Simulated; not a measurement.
SnO: band-structure calculation (part 1 of 2)

The run: band-structure calculation of SnO (P4/nmm, 4 atoms in the cell). Method and program: DFT, HSE06, plane waves, PAW, no spin polarisation (unnamed code).

The structure derives from an entry of the Crystallography Open Database. The geometry comes from this level: r2scan-rvv10 (a point of a series of strains). It belongs to a series of runs on one base structure; here: uniaxial_z strain +4.7%. Figures and captions count atoms from 1; the log counts them from 0 in places.

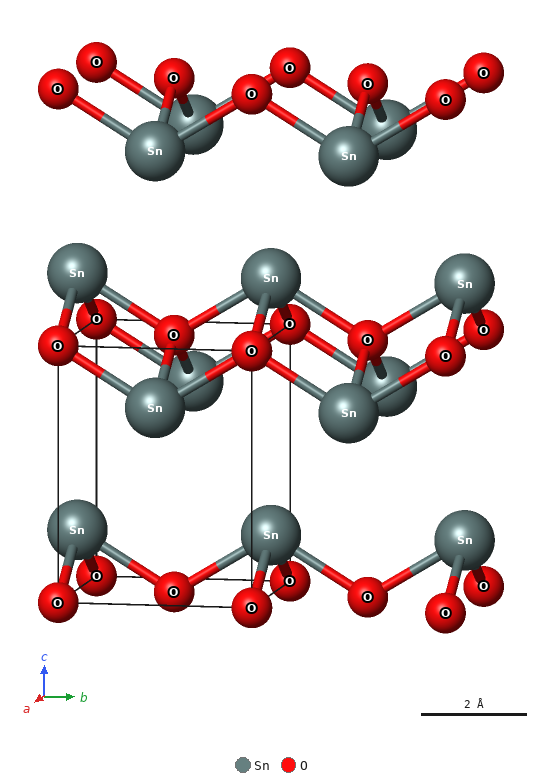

*The structure (ball-and-stick view of the cell of the calculation, repeated 1 × 2 × 2, seen slightly off an axis).*

Input file
```yaml
crystal:
  lattice:
    - [3.7926488416, 0.0, 0.0]
    - [0.0, 3.7926488416, 0.0]
    - [0.0, 0.0, 4.982801479]
  atoms:
    - { symbol: Sn, position: [0.5, 0.0, 0.2315746403] }
    - { symbol: Sn, position: [0.0, 0.5, 0.7684253597] }
    - { symbol: O, position: [0.0, 0.0, 0.0] }
    - { symbol: O, position: [0.5, 0.5, 0.0] }
kpoints:
  mp_grid: { grid: [4, 4, 4] }
  band_path:
    path:
      - [0.0, 0.0, 0.0]
      - [0.0, 0.5, 0.0]
      - [0.5, 0.5, 0.0]
      - [0.0, 0.0, 0.5]
      - [0.0, 0.5, 0.5]
      - [0.5, 0.5, 0.5]
      - [-0.036458, -0.036458, 0.0]
    npoints: 1
hamiltonian:
  xc: hse06
scf:
  occupations: { method: fixed }
  n_extra_bands: 5
output:
  forces: true
  stress: true
  eigenvalues: true
  write_density: true
  write_potential: true
  elf: true
  volumetric_format: npy
```

Run as:
```bash
dft run input.yaml --threads 4 --pin off --max-ram 5529MiB --backend cpu --events-out ev --progress --plain --runs-dir out
```

What the program printed
```
Warning: output.stress: scf.convergence.dr2_threshold = 1e-7 eV (the SCF's general default) is looser than the 4e-10 eV advised for a printed stress (1e-10 eV for each atom of the cell: 4). What an SCF threshold leaves in a stress goes as its square root, and in the free energy as the threshold itself, and one threshold admits the most on a small cell: of the crystals measured, under no hybrid functional and no lock of the moments, on runs that ended without the residual-converged pass, on stresses that held no estimate of that error, the worst erred by over 100 MPa in a component at 1e-7 eV an atom and by under 5 at 1e-10. Set scf.convergence.dr2_threshold to 4e-10 eV or tighter. The threshold is an SCF's pass mark: one that does not reach it within its budget of iterations ends unconverged, or closes short of it on a stop that the run arms, and scf.convergence.dr2_threshold's page says what that costs each kind of run
Warning: output.stress: scf.exx.energy_threshold = 1e-6 eV is looser than the 4e-8 eV advised for a stress under a hybrid functional (1e-8 eV for each atom of the cell: 4). Every SCF of the exchange loop can meet its threshold on dr2 while the loop round them stops early: no threshold on dr2 bounds what that leaves in the stress. Set scf.exx.energy_threshold to 4e-8 eV or tighter. The threshold is the loop's pass mark: a loop that does not reach it within its budget of cycles ends unconverged, and scf.exx.energy_threshold's page has the law
scf.n_extra_bands = 5 over 20 filled bands (N_el = 40.0): the run solves 25 bands
Engine: dft, aarch64-unknown-linux-gnu
Pseudopotentials: kind: paw
Pseudopotential: Sn, paw, valence charge 14, recommended cutoff 420 eV (normal), Sn.paw
Pseudopotential: O, paw, valence charge 6, recommended cutoff 420 eV (normal), O.paw
Functional definition: HSE06
  parameter a = 0.25
  parameter omega = 0.11/bohr
  exchange = pbe_x - a*pbe_x_sr(omega) + a*exact_x_sr(omega)
  correlation = pbe_c
davidson cushion auto → on  (no smearing: the cushion is to keep the highest requested band from converging to the state above it; pin scf.eigensolver.cushion to override)
Crystal: 4 atoms, lattice volume = 71.674 Å³
Basis set: ecut = 420 eV, 1401 PW (Γ), exchange–correlation on 54×54×72 points (8 copies of the dense FFT grid, shifted against one another)
Bands: 25, of which v1, the nominal top of the filled ones, is band 20 counted from 1 (19 counted from 0)
Symmetry: 16 space group operations
Space group: P4/nmm (ITA 129), of the structure as read, at distance tolerance 4.2e-5 Å
k-points: 18 of 64
Non-local potential: Sn, projectors of the file, l = 0: 2, l = 1: 2, l = 2: 2, l = 3: 2
Non-local potential: O, projectors of the file, l = 0: 2, l = 1: 2, l = 2: 1
PAW form: soft (Blöchl's): semilocal exchange-correlation on the pseudo side does not see the compensation charge
PAW frozen core: Sn, regenerated for the run's functional, and the local potential with it (the file was generated under x = pbe(κ = 0.804, μ = 0.2195149727645171), c = pbe(β = 0.06672455060314922))
PAW frozen core: O, regenerated for the run's functional, and the local potential with it (the file was generated under x = pbe(κ = 0.804, μ = 0.2195149727645171), c = pbe(β = 0.06672455060314922))
PAW one-centre angular grid: Sn, 590 points (default); XC on 64 Gauss nodes
PAW one-centre angular grid: O, 110 points (default); XC on 96 Gauss nodes
Initial density: superposition of atomic densities (neutral atoms: chi_scale 0, normalization atom), corrected by the library's trained network
Initial wavefunctions: pseudopotential atomic-orbital guess
Functional: x = pbe(κ = 0.804, μ = 0.2195149727645171), c = pbe(β = 0.06672455060314922), warm-up for x = pbe(κ = 0.804, μ = 0.2195149727645171) + 0.25 (exact − pbe) at short range (hse, ω = 0.20786987370883472 Å⁻¹), c = pbe(β = 0.06672455060314922); HSE06 as pw.x's `hse` composes it (authors' and Libxc's form: `xc: wpbeh`)
SCF iter   1: F=—  HF=-13183.349279 eV  |F-HF|=—  |Δ(HF+E_count)|=         —  Δρ=1.64e-3  dr2=1.37e-3  ethr=1.77e-3  ⟨swp⟩=7.1  Hψ=2021  notcnv=0
preconditioner: auto → none  [insulator: Δε(μ)=0.212 eV  Ē_g=18.679 eV  n_scr=18 (ndim 8)  ℏωp=27.7 eV  f_vac=0.026]
SCF iter   2: F=—  HF=-13183.352120 eV  |F-HF|=—  |Δ(HF+E_count)|=   2.84e-3  Δρ=1.39e-3  dr2=8.35e-4  ethr=3.42e-6  ⟨swp⟩=5.4  Hψ=1898  notcnv=0  defer=2
SCF iter   3: F=—  HF=-13183.352219 eV  |F-HF|=—  |Δ(HF+E_count)|=   9.90e-5  Δρ=6.20e-4  dr2=2.32e-4  ethr=2.09e-6  ⟨swp⟩=3.3  Hψ=1185  notcnv=0  defer=1
SCF iter   4: F=—  HF=-13183.352317 eV  |F-HF|=—  |Δ(HF+E_count)|=   9.80e-5  Δρ=2.66e-4  dr2=3.42e-5  ethr=5.80e-7  ⟨swp⟩=3.1  Hψ=1074  notcnv=0
iter 5 solved again at ethr=7.49e-9 eV; its pass at ethr=8.55e-8 eV (dr2=3.00e-6 eV) is discarded
SCF iter   5: F=-13183.352348 eV  HF=-13183.352348 eV  |F-HF|=4.38e-7  |Δ(HF+E_count)|=   3.11e-5  Δρ=8.71e-5  dr2=3.29e-6  ethr=7.49e-9  ⟨swp⟩=3.1  Hψ=2430  notcnv=0
SCF 1 stopped early in 5 iterations: F = -13183.352348 eV  dr2 = 3.29e-6
  greatest PAW one-centre occupation: 0.993 electrons in one spin orbital (limit 2), on the Sn atom at site 1 (counted from 0), in its partial waves of l = 2
Initial density: handed on by an earlier stage of this run
Initial wavefunctions: those handed on with the density
Functional: x = pbe(κ = 0.804, μ = 0.2195149727645171) + 0.25 (exact − pbe) at short range (hse, ω = 0.20786987370883472 Å⁻¹), c = pbe(β = 0.06672455060314922); HSE06 as pw.x's `hse` composes it (authors' and Libxc's form: `xc: wpbeh`)
Exchange kernel: α = 0.2500, screened, ω = 0.2079 Å⁻¹, Wigner–Seitz truncation, v(0) = 1034.4631 eV·Å³, q-mesh 4×4×4, nearest image of the exchange supercell L = 15.17 Å, pair-density grid 20×20×24, without the augmentation charges, whose exchange is taken in its separable form by FFT convolution over the k-point mesh (sized by the pseudopotential files, 25×25×36 at the most), smooth part of the exact exchange by density-matrix convolution
Frozen-core exchange: fock
SCF iter   1: F=—  HF=-13190.917221 eV  |F-HF|=—  |Δ(HF+E_count)|=         —  Δρ=8.26e-3  dr2=4.56e-2  ethr=8.24e-8  ⟨swp⟩=10.1  Hψ=2941  notcnv=0
preconditioner: auto → none  [insulator: Δε(μ)=0.626 eV  Ē_g=21.095 eV  n_scr=18 (ndim 8)  ℏωp=27.7 eV  f_vac=0.023]
SCF iter   2: F=—  HF=-13190.906826 eV  |F-HF|=—  |Δ(HF+E_count)|=   1.04e-2  Δρ=6.03e-3  dr2=1.75e-2  ethr=8.24e-8  ⟨swp⟩=6.9  Hψ=2403  notcnv=0
SCF iter   3: F=—  HF=-13190.903685 eV  |F-HF|=—  |Δ(HF+E_count)|=   3.14e-3  Δρ=2.00e-3  dr2=5.43e-3  ethr=8.24e-8  ⟨swp⟩=6.6  Hψ=2207  notcnv=0
SCF iter   4: F=—  HF=-13190.918811 eV  |F-HF|=—  |Δ(HF+E_count)|=   1.51e-2  Δρ=1.97e-3  dr2=2.70e-3  ethr=8.24e-8  ⟨swp⟩=5.7  Hψ=2030  notcnv=0  defer=1
SCF iter   5: F=—  HF=-13190.918134 eV  |F-HF|=—  |Δ(HF+E_count)|=   6.77e-4  Δρ=7.42e-4  dr2=4.94e-4  ethr=8.24e-8  ⟨swp⟩=4.0  Hψ=1843  notcnv=0
SCF iter   6: F=—  HF=-13190.918033 eV  |F-HF|=—  |Δ(HF+E_count)|=   1.02e-4  Δρ=1.49e-4  dr2=4.88e-5  ethr=8.24e-8  ⟨swp⟩=3.7  Hψ=1460  notcnv=0
SCF iter   7: F=—  HF=-13190.918328 eV  |F-HF|=—  |Δ(HF+E_count)|=   2.95e-4  Δρ=2.39e-4  dr2=4.18e-5  ethr=3.44e-8  ⟨swp⟩=4.5  Hψ=1724  notcnv=0
SCF iter   8: F=-13190.918316 eV  HF=-13190.918316 eV  |F-HF|=3.16e-7  |Δ(HF+E_count)|=   1.12e-5  Δρ=2.22e-5  dr2=1.35e-6  ethr=3.44e-8  ⟨swp⟩=4.0  Hψ=1341  notcnv=0
SCF 2 stopped early in 8 iterations: F = -13190.918316 eV  dr2 = 1.35e-6
  Residual-converged pass: ⟨swp⟩=4.0  Hψ=1360  notcnv=0  max |occ|·‖R‖ = 6.2e-6 eV (tolerance 6.7e-6 eV)  dr2=1.32e-6  dr2_onsite=1.81e-8  max |Δocc| = 0.0e0
  greatest PAW one-centre occupation: 0.994 electrons in one spin orbital (limit 2), on the Sn atom at site 1 (counted from 0), in its partial waves of l = 2
hybrid outer 1: dexx = +1.714e-2 eV, tail = 1.12e-4 eV
Exchange kernel: α = 0.2500, screened, ω = 0.2079 Å⁻¹, Wigner–Seitz truncation, v(0) = 1034.4631 eV·Å³, q-mesh 4×4×4, nearest image of the exchange supercell L = 15.17 Å, pair-density grid 20×20×24, without the augmentation charges, whose exchange is taken in its separable form by FFT convolution over the k-point mesh (sized by the pseudopotential files, 25×25×36 at the most), smooth part of the exact exchange by density-matrix convolution
Frozen-core exchange: fock
SCF iter   1: F=—  HF=-13190.917682 eV  |F-HF|=—  |Δ(HF+E_count)|=         —  Δρ=1.00e-4  dr2=8.41e-6  ethr=1.39e-6  ⟨swp⟩=3.5  Hψ=1046  notcnv=0
preconditioner: auto → none  [insulator: Δε(μ)=0.590 eV  Ē_g=21.080 eV  n_scr=18 (ndim 8)  ℏωp=27.7 eV  f_vac=0.025]
SCF iter   2: F=—  HF=-13190.917682 eV  |F-HF|=—  |Δ(HF+E_count)|=   5.46e-7  Δρ=2.17e-5  dr2=4.12e-7  ethr=1.80e-8  ⟨swp⟩=4.7  Hψ=1485  notcnv=0
SCF iter   3: F=—  HF=-13190.917684 eV  |F-HF|=—  |Δ(HF+E_count)|=   1.97e-6  Δρ=1.18e-5  dr2=7.75e-8  ethr=3.98e-10  ⟨swp⟩=4.4  Hψ=1754  notcnv=0
SCF iter   4: F=—  HF=-13190.917684 eV  |F-HF|=—  |Δ(HF+E_count)|=   1.96e-8  Δρ=3.80e-6  dr2=7.48e-9  ethr=1.70e-10  ⟨swp⟩=3.0  Hψ=1097  notcnv=0
SCF iter   5: F=-13190.917684 eV  HF=-13190.917684 eV  |F-HF|=5.32e-9  |Δ(HF+E_count)|=   3.29e-8  Δρ=3.04e-6  dr2=5.87e-9  ethr=9.30e-12  ⟨swp⟩=4.7  Hψ=1630  notcnv=0
SCF 3 converged in 5 iterations: F = -13190.917684 eV  dr2 = 5.87e-9
  Residual-converged pass: ⟨swp⟩=2.8  Hψ=928  notcnv=0  max |occ|·‖R‖ = 6.2e-7 eV (tolerance 6.3e-7 eV)  dr2=5.88e-9  dr2_onsite=5.37e-10  max |Δocc| = 0.0e0
hybrid outer 2: dexx = +1.677e-6 eV, tail = 5.67e-8 eV, Δε = 4.06e-3 eV (about 1.44e-4 eV left of the loop's levels), ΔF = 2.82e-2 eV/Å (tail 4.36e-3)
Exchange kernel: α = 0.2500, screened, ω = 0.2079 Å⁻¹, Wigner–Seitz truncation, v(0) = 1034.4631 eV·Å³, q-mesh 4×4×4, nearest image of the exchange supercell L = 15.17 Å, pair-density grid 20×20×24, without the augmentation charges, whose exchange is taken in its separable form by FFT convolution over the k-point mesh (sized by the pseudopotential files, 25×25×36 at the most), smooth part of the exact exchange by density-matrix convolution
Frozen-core exchange: fock
SCF iter   1: F=—  HF=-13190.917684 eV  |F-HF|=—  |Δ(HF+E_count)|=         —  Δρ=3.89e-6  dr2=8.54e-9  ethr=7.09e-10  ⟨swp⟩=4.1  Hψ=1152  notcnv=0
preconditioner: auto → none  [insulator: Δε(μ)=0.591 eV  Ē_g=21.080 eV  n_scr=18 (ndim 8)  ℏωp=27.7 eV  f_vac=0.025]
SCF iter   2: F=—  HF=-13190.917684 eV  |F-HF|=—  |Δ(HF+E_count)|=   1.80e-9  Δρ=7.77e-7  dr2=4.99e-10  ethr=1.95e-11  ⟨swp⟩=3.5  Hψ=1230  notcnv=0
SCF iter   3: F=-13190.917684 eV  HF=-13190.917684 eV  |F-HF|=3.69e-10  |Δ(HF+E_count)|=   2.60e-9  Δρ=7.91e-7  dr2=4.18e-10  ethr=1.00e-12  ⟨swp⟩=4.4  Hψ=1777  notcnv=0
SCF 4 converged in 3 iterations: F = -13190.917684 eV  dr2 = 4.18e-10
  Residual-converged pass: ⟨swp⟩=2.0  Hψ=867  notcnv=0  max |occ|·‖R‖ = 4.0e-7 eV (tolerance 4.4e-7 eV)  dr2=4.18e-10  dr2_onsite=3.55e-11  max |Δocc| = 0.0e0
```

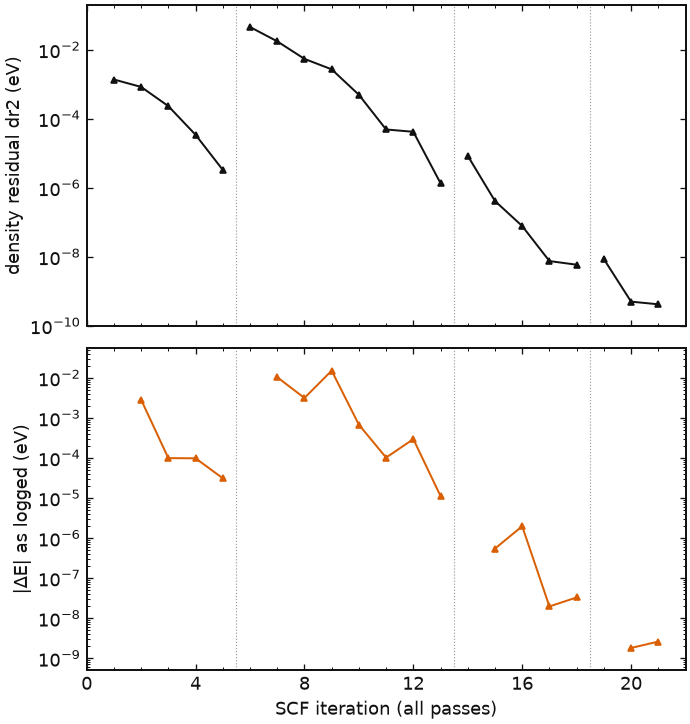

*Convergence of the self-consistent field: density residual dr2 and size of the energy change against the SCF iteration. The run starts with a semilocal functional; after that each stretch between dotted lines is one SCF of the hybrid functional between two exact rebuilds of the exchange operator by the outer loop. Early passes are stopped at a loose threshold.*

The passes take 5, 8, 5 and 3 iterations.

```
hybrid outer 3: dexx = +2.316e-9 eV, tail = 9.69e-10 eV, Δε = 7.40e-5 eV (about 1.13e-5 eV left of the loop's levels), ΔF = 1.13e-4 eV/Å (tail 2.27e-4)
NSCF: frozen V_eff on 7 k-points
hybrid SCF converged: 3 outer / 16 inner (+5 warm-up), last move |dexx| = 2.32e-9 eV, tail = 9.69e-10 eV
Stability not checked: this state was not tested for a lower state beside it, because the functional holds exact exchange (a hybrid, or Hartree-Fock), whose exchange loop this test does not read (fock_operator; see scf.lower_state_search)
Free energy (F): -13190.917684 eV
Frozen-core exchange: fock
Harris-Foulkes:  -13190.917684 eV  (|F-HF|=3.69e-10)
Internal energy: -13190.917684 eV  (E = F + TS)
E sigma→0 (E₀):  -13190.917684 eV
Fermi energy:    9.494315 eV
--- Per-component energies (eV) ---
  E_band       = -273.300554
  E_kinetic    = 725.609219
  E_local      = -2785.932330  (includes V_loc(G=0)·N_el)
  E_nonlocal   = 28.009753
  E_hartree    = 1501.980484
  E_xc         = -719.326897
  E_vxc        = -303.436317  (∫ρ·V_xc dr)
  E_exx        = -111.548751  (= α·E_x^exact, valence–valence)
  E_paw        = -8680.922028  (= ΣΔE_a)
  E_vpaw       = -718.418389  (= ΣTr[D̂ρ^β])
  E_aug_tail   = 0.004803  (compensation charges beyond the density's cutoff)
  E_ewald      = -3149.256363
  E_core_change = 0.464426  (= ΣΔE_core)
  E_smearing   = -0.000000  (= −TS)
  E_closure    = -0.000000  (closes the sum)
  Σ components = -13190.917684   (vs F -13190.917684, Δ=0.00e0)
```

Timing: the HSE06 single point behind this (4 atoms in its input) took 34 s (wall time) on 4 threads of Arm Neoverse V1, with a peak memory of 1.2 GiB. The host was shared, so the time is rough. The unnamed code was a development build.
